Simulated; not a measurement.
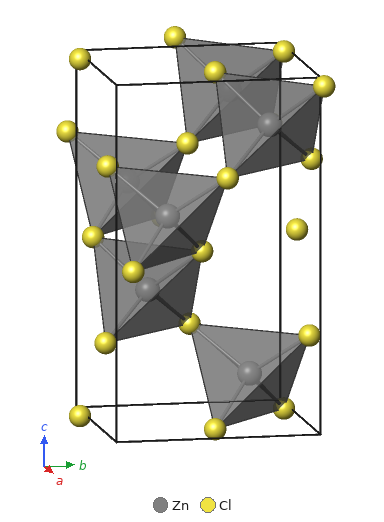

The structure above is drawn in polyhedral style and viewed slightly off an axis. The conventional unit cell is outlined; an atom on or near a face, edge or corner is repeated at each equivalent position. Some atoms of the next cells are drawn as well.

ZnCl2, space group I2_12_12_1 (No. 24), a = 5.527 Å, b = 5.827 Å, c = 10.152 Å, α = 90.00°, β = 90.00°, γ = 90.00°. Starting structure: a structure as deposited in the Crystallography Open Database. The cell was then strained or its atoms displaced on purpose. The program was used for an electronic-structure calculation on it.

This one geometry was computed with an electronic-structure code (DFT, plane waves, PAW) at three levels of theory: r2SCAN, PBE and HSE06. It was relaxed with r2SCAN and then strained.

Question: Which level gives the highest pressure at this volume, and what does that say about its equilibrium volume?

Answer: Highest: PBE (1.2 GPa), which points to the largest equilibrium volume. Lowest, with the smallest volume: r2SCAN (-0.4 GPa). Levels within 0.5 GPa of each other can't be told apart.

Question: How does the band gap change with the level of theory?

Answer: PBE: a gap of 4.15 eV, direct; r2SCAN: a gap of 4.76 eV, direct; HSE06: a gap of 5.68 eV, direct.

Question: Collect the results in a table.

Answer:
| level | cutoff (eV) | k-mesh of the run's cell | gap (eV) | pressure (GPa) |
| --- | --- | --- | --- | --- |
| r2SCAN | 500 | 6×6×6 | 4.76 | -0.4 |
| PBE | 420 | 6×6×6 | 4.15 | 1.2 |
| HSE06 | 420 | 4×4×4 | 5.68 | 0.5 |

Gaps are taken on the k-mesh or band path of each run.

Wall-clock times with 6 atoms in the input: PBE single point, 5.8 s; r2SCAN single point, 12 s; HSE06 single point, 2 min. They ran on 4 threads of Arm Neoverse V2. Launch command: `dft run input.yaml --threads 4 --pin off --max-ram 4608MiB --backend cpu --events-out ev --progress --plain --runs-dir out`. The times give a sense of scale, and aren't a controlled comparison. The hosts were shared with other jobs. The program was a development build.
